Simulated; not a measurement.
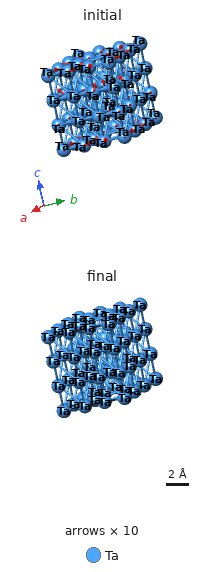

The structure of a defect cell of composition Ta before (top) and after (bottom) a relaxation, at one scale. The red arrows give the displacements, magnified 10 times.

A ball-and-stick model of the cell of the calculation, seen slightly off an axis.

Case: Ta vacancy, atoms relaxed.

Computed with DFT PBE, scalar-relativistic, plane waves, PAW.

The input:
```yaml
crystal:
  lattice:
    - [6.3345289006, 0.0, -6.3345289006]
    - [0.0, 6.3345289006, -6.3345289006]
    - [6.3345289006, 6.3345289006, 0.0]
  atoms:
    - { symbol: Ta, position: [0.6666666667, 0.6666666667, 0.3333333333] }
    - { symbol: Ta, position: [0.6666666667, 0.6666666667, 0.6666666667] }
    - { symbol: Ta, position: [0.6666666667, 0.3333333333, 1.0] }
    - { symbol: Ta, position: [0.6666666667, 0.3333333333, 0.3333333333] }
    - { symbol: Ta, position: [0.6666666667, 0.3333333333, 0.6666666667] }
    - { symbol: Ta, position: [0.6666666667, 0.0, 0.0] }
    - { symbol: Ta, position: [0.6666666667, 0.0, 0.3333333333] }
    - { symbol: Ta, position: [0.6666666667, 0.0, 0.6666666667] }
    - { symbol: Ta, position: [0.3333333333, 0.6666666667, 1.0] }
    - { symbol: Ta, position: [0.3333333333, 0.6666666667, 0.3333333333] }
    - { symbol: Ta, position: [0.3333333333, 0.6666666667, 0.6666666667] }
    - { symbol: Ta, position: [0.3333333333, 0.3333333333, 0.0] }
    - { symbol: Ta, position: [0.3333333333, 0.3333333333, 0.3333333333] }
    - { symbol: Ta, position: [0.3333333333, 0.3333333333, 0.6666666667] }
    - { symbol: Ta, position: [0.3333333333, 0.0, 0.0] }
    - { symbol: Ta, position: [0.3333333333, 0.0, 0.3333333333] }
    - { symbol: Ta, position: [0.3333333333, 0.0, 0.6666666667] }
    - { symbol: Ta, position: [0.0, 0.6666666667, 0.0] }
    - { symbol: Ta, position: [0.0, 0.6666666667, 0.3333333333] }
    - { symbol: Ta, position: [0.0, 0.6666666667, 0.6666666667] }
    - { symbol: Ta, position: [0.0, 0.3333333333, 0.0] }
    - { symbol: Ta, position: [0.0, 0.3333333333, 0.3333333333] }
    - { symbol: Ta, position: [0.0, 0.3333333333, 0.6666666667] }
    - { symbol: Ta, position: [0.0, 0.0, 0.0] }
    - { symbol: Ta, position: [0.0, 0.0, 0.3333333333] }
    - { symbol: Ta, position: [0.0, 0.0, 0.6666666667] }
basis:
  ecutwfc: 420
kpoints:
  mp_grid: { grid: [4, 4, 4] }
hamiltonian:
  xc: pbe
scf:
  occupations: { method: gaussian, width: 0.1 }
output:
  forces: true
  stress: true
  eigenvalues: true
  write_density: true
  write_potential: true
  elf: true
  volumetric_format: npy
relax:
  adjacent_minimum: "off"
  f_tol: 0.02
  max_steps: 50
```

Command:
```bash
dft run input.yaml --threads 4 --pin off --max-ram 2560MiB --backend cpu --events-out ev --progress --plain --runs-dir out
```

### Summarise the run.

The largest moves, 0.081 Å, are those of 12 atoms (Ta1, Ta2, Ta3, Ta4 and others). Ta15 goes along [1 −1 0]. The cell doesn't change. Among the contacts that change: Ta10–Ta20 2.986 → 3.148 Å, Ta10–Ta15 2.986 → 2.905 Å, Ta10–Ta11 2.986 → 3.027 Å, Ta11–Ta12 2.986 → 3.019 Å. After 3 accepted moves (5 points after the start) the energy has fallen by 0.305 eV per cell of the calculation. Largest force component: 0.4 eV/Å at the start, 0.0083 eV/Å at the end. The line search rejected the trial step at point 1 of the run, counted from 0. 1 step only repeated the SCF at the same geometry. Cost: 71 s on 4 threads of Intel(R) Xeon(R) Processor @ 2.30GHz, with other jobs on the host, peak memory 2 GiB.
